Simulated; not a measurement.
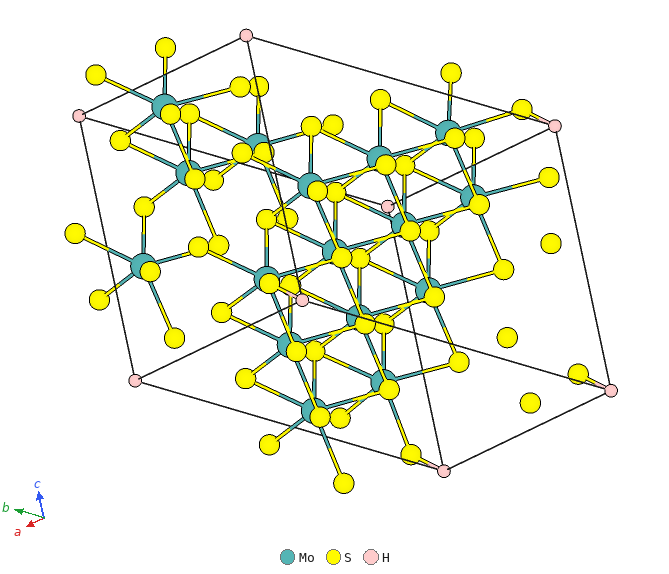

Drawn in the ball-and-stick manner and seen from a general direction. The parallelepiped is the simulation cell. Some atoms of the next cells are drawn as well. Cell: a = 9.965 Å, b = 9.965 Å, c = 9.965 Å, α = 70.38°, β = 70.38°, γ = 70.38°.

Notes on the structure:

- Its composition is Mo13HS26.
- All rotations and mirrors are lost; the group is P1.
- One cell contains 13 Mo, 1 H, 26 S, 40 atoms in all.
- Mo is coordinated by six S in a trigonal prismatic arrangement at about 2.4 Å. Each H is bonded to one S at about 1.4 Å. Some metal-metal contacts may not be counted.
- The contacts within bonding distance build Mo13HS26 layers parallel to (111).

The structure comes from a structure listed in the Materials Project, repeated into a supercell with a point defect put in. The atoms were relaxed in a fixed cell with DFT PBE, scalar-relativistic, plane waves, PAW.

The PBE relaxation behind this (40 atoms in its input) took 3 min on 4 threads of Intel Xeon 6975P-C (Granite Rapids), with a peak memory of 3.3 GiB. The host was shared, and the program was a development build.
